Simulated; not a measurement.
Band-structure calculation, with input and output: CrAgSe2 (part 2 of 2)

The same run, continued: CrAgSe2 (8 atoms in the cell); DFT r2SCAN, scalar-relativistic, plane waves, PAW, spin-polarised; cutoff 500 eV, 8×8×8 k-mesh, Gaussian smearing of 0.05 eV, collinear spins. The structure derives from an entry of the Crystallography Open Database.

Geometry of the input (Å; fractional positions):
```
0.0000  2.1529  14.0734
-1.8644  -1.0764  14.0734
1.8644  -1.0764  14.0734
Cr -0.0024  -0.0024  -0.0024
Ag 0.0731  0.0731  0.0731
Se 0.1331  0.1331  0.1331
Se 0.3647  0.3647  0.3647
Cr 0.4976  0.4976  0.4976
Ag 0.5731  0.5731  0.5731
Se 0.6331  0.6331  0.6331
Se 0.8647  0.8647  0.8647
```

## Output, continued
```
  k-point 0 ↑: bands = ["-83.3895", "-83.3846", "-65.5976", "-61.6728", "-46.0836", "-46.0678", "-46.0176", "-46.0176", "-46.0176", "-46.0176", "-37.9387", "-37.9387", "-37.9362", "-37.9296", "-37.9296", "-37.9257", "-37.9257", "-37.9225", "-37.9131", "-37.9131", "-37.8051", "-37.7979", "-37.7979", "-37.7851", "-37.7767", "-37.7767", "-37.7752", "-37.7752", "-37.7461", "-37.7461", "-35.7808", "-35.7751", "-35.7751", "-31.8431", "-31.8007", "-31.8007", "-4.1980", "-4.0754", "-3.0861", "-2.8639", "4.4069", "4.8614", "5.7891", "6.0619", "6.0619", "6.1510", "6.1510", "6.5174", "6.5174", "6.5252", "6.5252", "6.7234", "6.8305", "7.1630", "7.1630", "8.0721", "8.0721", "8.5193", "8.5193", "8.9892", "9.4226", "9.9563", "9.9563", "10.3192", "10.3192", "12.2059", "12.3677", "12.3677", "12.6672", "12.6672", "13.0713", "14.1556", "14.1556", "14.5896", "15.4556", "16.0193", "16.4966", "18.3036", "18.4206", "18.4206", "19.0057", "19.0057", "20.4110", "20.4110", "20.5131", "20.8825", "20.8825", "21.7201", "22.2435", "22.4429", "22.4429", "22.8416", "23.2328", "23.4606", "23.7452", "23.7452", "23.8720", "23.8720", "24.3053", "24.5320", "25.0259"]
  k-point 1 ↑: bands = ["-83.3895", "-83.3846", "-65.5975", "-61.6726", "-46.0835", "-46.0677", "-46.0183", "-46.0182", "-46.0178", "-46.0178", "-37.9387", "-37.9387", "-37.9361", "-37.9296", "-37.9295", "-37.9257", "-37.9257", "-37.9224", "-37.9131", "-37.9129", "-37.8050", "-37.7980", "-37.7979", "-37.7850", "-37.7767", "-37.7766", "-37.7752", "-37.7751", "-37.7461", "-37.7459", "-35.7802", "-35.7775", "-35.7756", "-31.8425", "-31.8034", "-31.8013", "-4.0627", "-3.9414", "-3.0251", "-2.8138", "4.5618", "4.9176", "5.8057", "5.9224", "6.0592", "6.0794", "6.1510", "6.4017", "6.4573", "6.5414", "6.5497", "6.5527", "6.8721", "7.0923", "7.2444", "8.0004", "8.0860", "8.3832", "8.4084", "8.9058", "9.1380", "9.5669", "9.6946", "9.8641", "10.1904", "11.9088", "12.3699", "12.5484", "12.6145", "12.7040", "13.3301", "13.6343", "13.9615", "14.8744", "16.2853", "16.7888", "17.2607", "17.9491", "18.5882", "18.8879", "18.9775", "19.0419", "19.3332", "19.5521", "20.3692", "20.4093", "20.6152", "21.2438", "21.7534", "22.1122", "22.1625", "22.3156", "23.1494", "23.1589", "23.5363", "24.5620", "24.6745", "24.7622", "24.9541", "24.9595", "25.5828"]
  k-point 2 ↑: bands = ["-83.3895", "-83.3845", "-65.5973", "-61.6723", "-46.0833", "-46.0676", "-46.0198", "-46.0198", "-46.0182", "-46.0182", "-37.9388", "-37.9388", "-37.9359", "-37.9296", "-37.9291", "-37.9258", "-37.9258", "-37.9222", "-37.9130", "-37.9125", "-37.8048", "-37.7980", "-37.7979", "-37.7848", "-37.7769", "-37.7766", "-37.7751", "-37.7747", "-37.7459", "-37.7454", "-35.7834", "-35.7786", "-35.7768", "-31.8410", "-31.8101", "-31.8027", "-3.7001", "-3.5811", "-2.8807", "-2.6958", "4.8412", "4.9865", "5.4892", "5.6638", "5.9048", "6.0210", "6.1017", "6.1858", "6.3259", "6.4686", "6.6484", "6.6642", "6.8013", "7.0246", "7.4369", "7.4431", "7.7580", "8.0534", "8.2220", "8.5024", "8.9396", "9.1654", "9.2833", "9.7401", "9.8368", "11.2890", "12.2094", "12.4217", "12.8235", "13.0771", "13.1545", "13.7312", "14.1422", "14.8672", "16.3356", "16.7391", "17.0384", "17.3860", "18.2305", "18.8695", "19.2759", "19.3834", "19.5938", "19.6843", "20.2627", "20.5394", "20.6425", "21.2619", "21.3091", "21.5482", "21.8168", "22.5294", "23.1183", "23.2403", "23.5756", "24.3786", "24.5231", "25.2161", "25.2577", "26.0375", "26.3547"]
  k-point 64 ↓: bands = ["-83.3895", "-83.3846", "-65.5976", "-61.6728", "-46.0836", "-46.0678", "-46.0176", "-46.0176", "-46.0176", "-46.0176", "-37.9387", "-37.9387", "-37.9362", "-37.9296", "-37.9296", "-37.9257", "-37.9257", "-37.9225", "-37.9131", "-37.9131", "-37.8051", "-37.7979", "-37.7979", "-37.7851", "-37.7767", "-37.7767", "-37.7752", "-37.7752", "-37.7461", "-37.7461", "-35.7808", "-35.7751", "-35.7751", "-31.8431", "-31.8007", "-31.8007", "-4.1730", "-4.1072", "-3.0434", "-2.9005", "4.5212", "4.7604", "5.9356", "6.0167", "6.0821", "6.0821", "6.1270", "6.1270", "6.5182", "6.5182", "6.5238", "6.5238", "7.1766", "7.1766", "7.8912", "8.0604", "8.0604", "8.3981", "8.5087", "8.5087", "9.3250", "10.0926", "10.0926", "10.1890", "10.1890", "12.3654", "12.3654", "12.6798", "12.6798", "12.7674", "13.3624", "13.5117", "14.1534", "14.1534", "15.6711", "16.0446", "17.0932", "17.6929", "18.4474", "18.4474", "18.9624", "18.9624", "20.3878", "20.3878", "20.8730", "20.8730", "21.4318", "21.5886", "21.7826", "22.3084", "22.9401", "22.9401", "23.1451", "23.1451", "23.2401", "23.5881", "24.0063", "24.1810", "24.1810", "24.3500", "24.3921"]
--- Löwdin populations: 8 sites ---
  site symbol       q [e]    m [muB]
     0     Cr     13.2270     3.2327
     1     Ag     18.4692    -0.0071
     2     Se     16.4723     0.1799
     3     Se     16.6123    -0.1033
     4     Cr     13.2270    -3.2327
     5     Ag     18.4692     0.0071
     6     Se     16.4723    -0.1799
     7     Se     16.6123     0.1033
  spilling = 0.003373 (of n_electrons = 130.000000)
--- Bader charges: 8 sites ---
  site symbol  charge [e]  shift [e]    m [muB]
     0     Cr      1.2640     0.0014     3.1173
     1     Ag      0.3604     0.0015    -0.0084
     2     Se     -0.7780     0.0021     0.0822
     3     Se     -0.8464     0.0008    -0.0327
     4     Cr      1.2640     0.0014    -3.1173
     5     Ag      0.3604     0.0015     0.0084
     6     Se     -0.7780     0.0021    -0.0822
     7     Se     -0.8464     0.0008     0.0327
  estimated error of the sums over rays = 5.5e-4 e
```

## File bader_charges.tsv
```
# site	symbol	x_ang	y_ang	z_ang	partial_charge_e	electrons	volume_ang3	relative_density_drop	shared_charge_e	partial_wave_shift_e	spin_moment_mub
# quadrature_error_electrons = 5.5e-4
0	Cr	0.0000	0.0000	-0.1006	1.26401	22.73599	10.67	-	1.26401	0.00143	3.11733
1	Ag	0.0000	0.0000	3.0883	0.36044	46.63956	22.72	-	0.36044	0.00146	-0.00843
2	Se	0.0000	0.0000	5.6187	-0.77802	34.77802	27.10	-	-0.77802	0.00206	0.08218
3	Se	0.0000	0.0000	15.3957	-0.84643	34.84643	24.25	-	-0.84643	0.00083	-0.03268
4	Cr	0.0000	0.0000	21.0095	1.26401	22.73599	10.67	-	1.26401	0.00143	-3.11733
5	Ag	0.0000	0.0000	24.1985	0.36044	46.63956	22.72	-	0.36044	0.00146	0.00843
6	Se	0.0000	0.0000	26.7289	-0.77802	34.77802	27.10	-	-0.77802	0.00206	-0.08218
7	Se	0.0000	0.0000	36.5059	-0.84643	34.84643	24.25	-	-0.84643	0.00083	0.03268
```

## File populations.tsv
```
# site	symbol	l	j	q_up	q_dn
# orbitals = lowdin
# n_electrons = 130.000000
# spilling = 0.003373
0	Cr	0_3S	-	0.997125	0.997434
0	Cr	0_4S	-	0.283566	0.225481
0	Cr	1_3P	-	2.998012	2.998320
0	Cr	2_3D	-	3.951175	0.775918
1	Ag	0_4S	-	0.997812	0.997702
1	Ag	0_5S	-	0.287081	0.296339
1	Ag	1_4P	-	2.998907	2.998923
1	Ag	2_4D	-	4.947252	4.945139
2	Se	0_4S	-	0.892362	0.891550
2	Se	1_4P	-	2.433821	2.254679
2	Se	2_3D	-	4.999905	4.999934
3	Se	0_4S	-	0.905641	0.901318
3	Se	1_4P	-	2.348956	2.456588
3	Se	2_3D	-	4.999931	4.999909
4	Cr	0_3S	-	0.997434	0.997125
4	Cr	0_4S	-	0.225481	0.283566
4	Cr	1_3P	-	2.998320	2.998012
4	Cr	2_3D	-	0.775918	3.951175
5	Ag	0_4S	-	0.997702	0.997812
5	Ag	0_5S	-	0.296339	0.287081
5	Ag	1_4P	-	2.998923	2.998907
5	Ag	2_4D	-	4.945139	4.947252
6	Se	0_4S	-	0.891550	0.892362
6	Se	1_4P	-	2.254679	2.433821
6	Se	2_3D	-	4.999934	4.999905
7	Se	0_4S	-	0.901318	0.905641
7	Se	1_4P	-	2.456588	2.348956
7	Se	2_3D	-	4.999909	4.999931
```

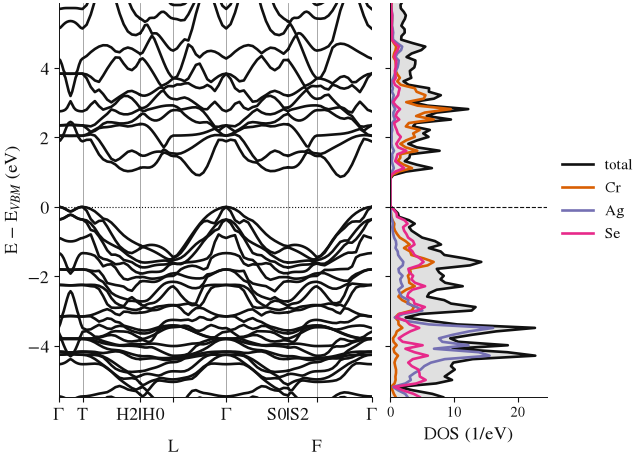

Figure 1. Band structure along Γ–T–H2|H0–L–Γ–S0|S2–F–Γ and density of states (projected on Löwdin-orthogonalised atomic shells), with energies from the valence-band top. There is a gap of 0.86 eV on this path, indirect, from Γ to between F and Γ.

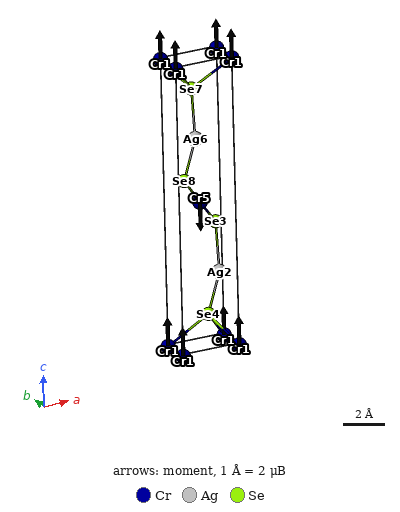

Figure 2. Magnetic moments of the sites as black arrows (ball-and-stick view of the reduced cell, seen slightly off an axis; atoms are numbered from 1 in the order of the input); small moments hardly show. The run is collinear, so the axis drawn is arbitrary. Site moments: Cr5 (−2.93 μB); Cr1 (2.93 μB); Se3 (0.11 μB); Se7 (−0.11 μB); Se8 (0.07 μB); Se4 (−0.07 μB). They are counted near the atoms and needn't add up to the moment of the cell.

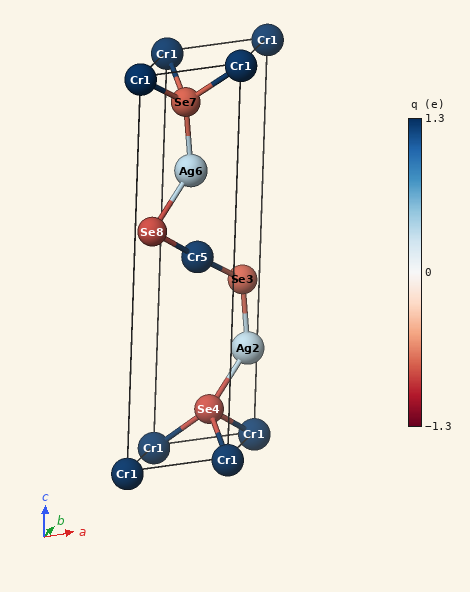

Figure 3. Bader charges, as the colour of each atom (ball-and-stick view of the reduced cell, seen slightly off an axis; atoms are numbered from 1 in the order of the input). By element: Cr +1.26, Ag +0.36 and Se −0.85 to −0.78 e.

## Results in brief

```tsv
quantity	value
outcome	converged
space group (tolerance 0.01 Å)	R3m (160)
electrons treated	130
free energy	−43890.4667 eV
Fermi energy	10.735 eV
gap on the k-point mesh	0.83 eV
gap on the band path	0.86 eV
net moment of the cell	0.00 μB
integrated absolute moment	7.12 μB
pressure	−0.02 GPa
largest force (length of the vector)	0.005 eV/Å
hardware	8 threads of Intel Xeon (Granite Rapids), 64 GiB of memory available, shared host
wall time	1.7 min (CPU time 13 min)
peak memory	4.4 GiB
```

Warnings of the run: no lower state was ruled out. Semilocal DFT without U tends to delocalise the d electrons of such compounds and to underestimate the gap.
